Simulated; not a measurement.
## From In$_{3}$Pd$_{2}$ to Ga$_{3}$Pt$_{2}$

System: In$_{3}$Pd$_{2}$ (P-3m1, 5 atoms in the cell).
Method of run A: DFT PBEsol, scalar-relativistic, plane waves, PAW, no spin polarisation.
System of run B: Ga$_{3}$Pt$_{2}$ (P-3m1, 5 atoms in the cell).

On run A: The structure was made by swapping elements on the sites of another compound; it need not be a known phase. On run B: The structure derives from an entry of the Crystallography Open Database. Text and figures count atoms from 1; the logs count them from 0 in places.

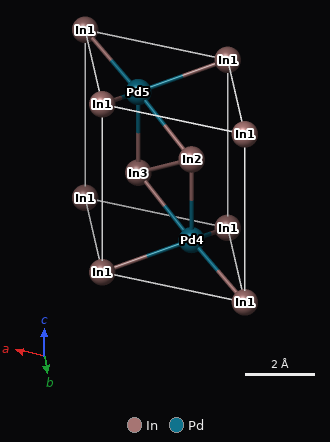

Figure 1. The structure (ball-and-stick view of the cell of the calculation, seen at an oblique angle; atoms are numbered from 1 in the order of the input). An atom can appear more than once, as a periodic image.

### Input file, run A
```yaml
crystal:
  lattice:
    - [4.5321414794, 0.0, 0.0]
    - [-2.2660707397, 3.9249496547, 0.0]
    - [0.0, 0.0, 5.5817294521]
  atoms:
    - { symbol: In, position: [0.0, 0.0, 0.0] }
    - { symbol: In, position: [0.3333333333, 0.6666666667, 0.6430217975] }
    - { symbol: In, position: [0.6666666667, 0.3333333333, 0.3569782025] }
    - { symbol: Pd, position: [0.3333333333, 0.6666666667, 0.1629163992] }
    - { symbol: Pd, position: [0.6666666667, 0.3333333333, 0.8370836008] }
basis:
  ecutwfc: 420
kpoints:
  mp_grid: { grid: [6, 6, 4] }
hamiltonian:
  xc: pbesol
scf:
  occupations: { method: gaussian, width: 0.1 }
output:
  forces: true
  stress: true
  eigenvalues: true
```

Command:
```bash
dft run input.yaml --threads 1 --pin off --max-ram 2560MiB --backend cpu --events-out ev --progress --plain --runs-dir out
```

Hardware: 1 thread of Arm Neoverse V1, 24 GiB of memory available, shared host.

### Output, shortened to warnings, some set-up lines, iterations and results (run A)
```
Basis set: ecut = 420 eV, 1897 PW (Γ), exchange–correlation on 64×64×80 points (8 copies of the dense FFT grid, shifted against one another)
Symmetry: 12 space group operations
k-points: 24 of 144
Initial density: superposition of atomic densities (neutral atoms: chi_scale 0, normalization atom), corrected by the library's trained network
[...]
SCF iter   1: F=—  HF=-30392.022370 eV  |F-HF|=—  |Δ(HF+E_count)|=         —  Δρ=7.85e-3  dr2=7.00e-2  ethr=1.77e-3  ⟨swp⟩=6.1  Hψ=4085  notcnv=0  defer=4
SCF iter   2: F=—  HF=-30392.023368 eV  |F-HF|=—  |Δ(HF+E_count)|=   9.99e-4  Δρ=8.02e-3  dr2=5.94e-2  ethr=9.33e-5  ⟨swp⟩=2.0  Hψ=2245  notcnv=0  defer=58
SCF iter   3: F=—  HF=-30392.007153 eV  |F-HF|=—  |Δ(HF+E_count)|=   1.62e-2  Δρ=6.56e-4  dr2=3.40e-4  ethr=7.92e-5  ⟨swp⟩=3.0  Hψ=1977  notcnv=0  defer=58
SCF iter   4: F=—  HF=-30392.007122 eV  |F-HF|=—  |Δ(HF+E_count)|=   3.09e-5  Δρ=2.72e-4  dr2=1.71e-4  ethr=4.53e-7  ⟨swp⟩=2.0  Hψ=1869  notcnv=0  defer=58
SCF iter   5: F=—  HF=-30392.007088 eV  |F-HF|=—  |Δ(HF+E_count)|=   3.45e-5  Δρ=6.74e-5  dr2=7.26e-6  ethr=2.29e-7  ⟨swp⟩=2.1  Hψ=1642  notcnv=0  defer=58
SCF iter   6: F=—  HF=-30392.007065 eV  |F-HF|=—  |Δ(HF+E_count)|=   2.27e-5  Δρ=2.08e-5  dr2=4.50e-7  ethr=9.68e-9  ⟨swp⟩=2.0  Hψ=1387  notcnv=0  defer=48
SCF iter   7: F=-30392.007065 eV  HF=-30392.007065 eV  |F-HF|=3.24e-8  |Δ(HF+E_count)|=   1.73e-7  Δρ=7.66e-6  dr2=6.18e-8  ethr=1.33e-10  ⟨swp⟩=8.9  Hψ=4637  notcnv=0
SCF 1 converged in 7 iterations: F = -30392.007065 eV  dr2 = 6.18e-8
SCF converged after 7 iterations
Free energy (F): -30392.007065 eV
Harris-Foulkes:  -30392.007065 eV  (|F-HF|=3.24e-8)
Internal energy: -30392.000220 eV  (E = F + TS)
E sigma→0 (E₀):  -30392.003643 eV
Entropy (-TS):   -0.006845 eV (-1.369 meV/atom)
Fermi energy:    14.181227 eV
--- Per-component energies (eV) ---
  E_band       = -422.937143
  E_kinetic    = 1762.586308
  E_local      = -7918.877997  (includes V_loc(G=0)·N_el)
  E_nonlocal   = 1543.206242
  E_hartree    = 3243.554067
  E_xc         = -977.999460
  E_vxc        = -725.147320  (∫ρ·V_xc dr)
  E_paw        = -19624.288610  (= ΣΔE_a)
  E_vpaw       = -1571.813114  (= ΣTr[D̂ρ^β])
  E_aug_tail   = 0.000491  (compensation charges beyond the density's cutoff)
  E_ewald      = -8421.494016
  E_core_change = 1.312756  (= ΣΔE_core)
  E_smearing   = -0.006845  (= −TS)
  E_closure    = 0.000000  (closes the sum)
  Σ components = -30392.007065   (vs F -30392.007065, Δ=0.00e0)
--- Forces (eV/Å), atoms counted from 1 ---
  atom   1  In     0.00000000     0.00000000     0.00000000
  atom   2  In    -0.00000000    -0.00000000     0.42786615
  atom   3  In     0.00000000     0.00000000    -0.42786615
  atom   4  Pd     0.00000000     0.00000000    -0.55846526
  atom   5  Pd    -0.00000000    -0.00000000     0.55846526
  max |Σ_I F_I| component: 2.22e-16 eV/Å
--- Stress (GPa, compression-positive) ---
       -0.696649       0.000000       0.000000
        0.000000      -0.696649       0.000000
        0.000000       0.000000      -2.633330
  P = ⅓ Tr σ = -1.3422 GPa (-13.422 kbar)
```

The input of run B differs as follows (lines with − go, lines with + come):
```diff
-    - [4.5321414794, 0.0, 0.0]
-    - [-2.2660707397, 3.9249496547, 0.0]
-    - [0.0, 0.0, 5.5817294521]
+    - [4.2200012107, 0.0, 0.0]
+    - [-2.1100006054, 3.6546282525, 0.0]
+    - [0.0, 0.0, 5.17]
-    - { symbol: In, position: [0.0, 0.0, 0.0] }
-    - { symbol: In, position: [0.3333333333, 0.6666666667, 0.6430217975] }
-    - { symbol: In, position: [0.6666666667, 0.3333333333, 0.3569782025] }
-    - { symbol: Pd, position: [0.3333333333, 0.6666666667, 0.1629163992] }
-    - { symbol: Pd, position: [0.6666666667, 0.3333333333, 0.8370836008] }
+    - { symbol: Ga, position: [0.0, 0.0, 0.0] }
+    - { symbol: Ga, position: [0.3333333333, 0.6666666667, 0.633] }
+    - { symbol: Ga, position: [0.6666666667, 0.3333333333, 0.367] }
+    - { symbol: Pt, position: [0.3333333333, 0.6666666667, 0.16] }
+    - { symbol: Pt, position: [0.6666666667, 0.3333333333, 0.84] }
```

What does this change do to the results?

The total energies belong to different systems, so their difference says nothing on which is more stable or more accurate. The pressure goes from −1.34 to 3.36 GPa. The largest force goes from 0.558 to 0.619 eV/Å. The volume per atom goes from 19.86 to 15.95 Å³. The number of SCF iterations is the same. The plane waves at Γ go from 1897 to 1535.

### Output, shortened to warnings, some set-up lines, iterations and results (run B)
```
Basis set: ecut = 420 eV, 1535 PW (Γ), exchange–correlation on 60×60×72 points (8 copies of the dense FFT grid, shifted against one another)
Symmetry: 12 space group operations
k-points: 24 of 144
Initial density: superposition of atomic densities (neutral atoms: chi_scale 0, normalization atom), corrected by the library's trained network
[...]
SCF iter   1: F=—  HF=-36000.287364 eV  |F-HF|=—  |Δ(HF+E_count)|=         —  Δρ=4.64e-3  dr2=1.72e-2  ethr=1.77e-3  ⟨swp⟩=6.1  Hψ=3834  notcnv=0  defer=1
SCF iter   2: F=—  HF=-36000.283688 eV  |F-HF|=—  |Δ(HF+E_count)|=   3.68e-3  Δρ=2.04e-3  dr2=3.85e-3  ethr=2.29e-5  ⟨swp⟩=2.1  Hψ=1906  notcnv=0  defer=3
SCF iter   3: F=—  HF=-36000.282997 eV  |F-HF|=—  |Δ(HF+E_count)|=   6.91e-4  Δρ=8.37e-4  dr2=4.11e-4  ethr=5.14e-6  ⟨swp⟩=3.0  Hψ=1748  notcnv=0  defer=1
SCF iter   4: F=—  HF=-36000.282886 eV  |F-HF|=—  |Δ(HF+E_count)|=   1.11e-4  Δρ=2.32e-4  dr2=2.98e-5  ethr=5.48e-7  ⟨swp⟩=2.0  Hψ=1716  notcnv=0  defer=1
SCF iter   5: F=—  HF=-36000.282889 eV  |F-HF|=—  |Δ(HF+E_count)|=   3.41e-6  Δρ=9.58e-5  dr2=4.77e-6  ethr=3.97e-8  ⟨swp⟩=2.0  Hψ=1697  notcnv=0  defer=1
SCF iter   6: F=—  HF=-36000.282889 eV  |F-HF|=—  |Δ(HF+E_count)|=   2.54e-7  Δρ=1.88e-5  dr2=1.77e-7  ethr=6.36e-9  ⟨swp⟩=2.1  Hψ=1411  notcnv=0  defer=1
SCF iter   7: F=-36000.282889 eV  HF=-36000.282889 eV  |F-HF|=4.00e-10  |Δ(HF+E_count)|=   1.59e-8  Δρ=2.84e-6  dr2=3.68e-9  ethr=1.33e-10  ⟨swp⟩=7.5  Hψ=4348  notcnv=0
SCF 1 converged in 7 iterations: F = -36000.282889 eV  dr2 = 3.68e-9
SCF converged after 7 iterations
Free energy (F): -36000.282889 eV
Harris-Foulkes:  -36000.282889 eV  (|F-HF|=4.00e-10)
Internal energy: -36000.280449 eV  (E = F + TS)
E sigma→0 (E₀):  -36000.281669 eV
Entropy (-TS):   -0.002440 eV (-0.488 meV/atom)
Fermi energy:    16.039531 eV
--- Per-component energies (eV) ---
  E_band       = -418.988159
  E_kinetic    = 1631.313556
  E_local      = -8938.432578  (includes V_loc(G=0)·N_el)
  E_nonlocal   = 1684.275079
  E_hartree    = 3905.188698
  E_xc         = -730.152646
  E_vxc        = -784.460467  (∫ρ·V_xc dr)
  E_paw        = -24484.589933  (= ΣΔE_a)
  E_vpaw       = -1822.058185  (= ΣTr[D̂ρ^β])
  E_aug_tail   = 0.000031  (compensation charges beyond the density's cutoff)
  E_ewald      = -9071.045552
  E_core_change = 3.162896  (= ΣΔE_core)
  E_smearing   = -0.002440  (= −TS)
  E_closure    = -0.000000  (closes the sum)
  Σ components = -36000.282889   (vs F -36000.282889, Δ=0.00e0)
--- Forces (eV/Å), atoms counted from 1 ---
  atom   1  Ga     0.00000000     0.00000000     0.00000000
  atom   2  Ga    -0.00000000    -0.00000000     0.61869349
  atom   3  Ga     0.00000000     0.00000000    -0.61869349
  atom   4  Pt     0.00000000    -0.00000000    -0.19955412
  atom   5  Pt    -0.00000000     0.00000000     0.19955412
  max |Σ_I F_I| component: 1.11e-16 eV/Å
--- Stress (GPa, compression-positive) ---
        3.412491       0.000000      -0.000000
       -0.000000       3.412491       0.000000
        0.000000       0.000000       3.253198
  P = ⅓ Tr σ = 3.3594 GPa (33.594 kbar)
```

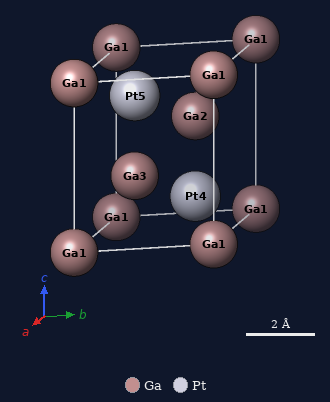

Figure 2. The input structure of run B (spheres-only view of the cell of the calculation, seen slightly off an axis; atoms are numbered from 1 in the order of the input). An atom can appear more than once, as a periodic image.

### The two runs side by side

| quantity | run A | run B |
| --- | --- | --- |
| outcome | converged | converged |
| free energy per atom (eV) | −6078.4014 | −7200.0566 |
| energy per atom, smearing taken to zero (eV) | −6078.4007 | −7200.0563 |
| gap on the mesh (eV) | 0.00 | 0.00 |
| pressure (GPa) | −1.34 | 3.36 |
| volume per atom (Å³) | 19.86 | 15.95 |
| largest force (eV/Å) | 0.558 | 0.619 |
| SCF iterations | 7 | 7 |
| irreducible k-points | 24 | 24 |
| plane waves at Γ | 1897 | 1535 |
| wall time (shared host) | 7.2 s | 5.5 s |

For run B: Spin–orbit coupling is left out, which matters for Pt.
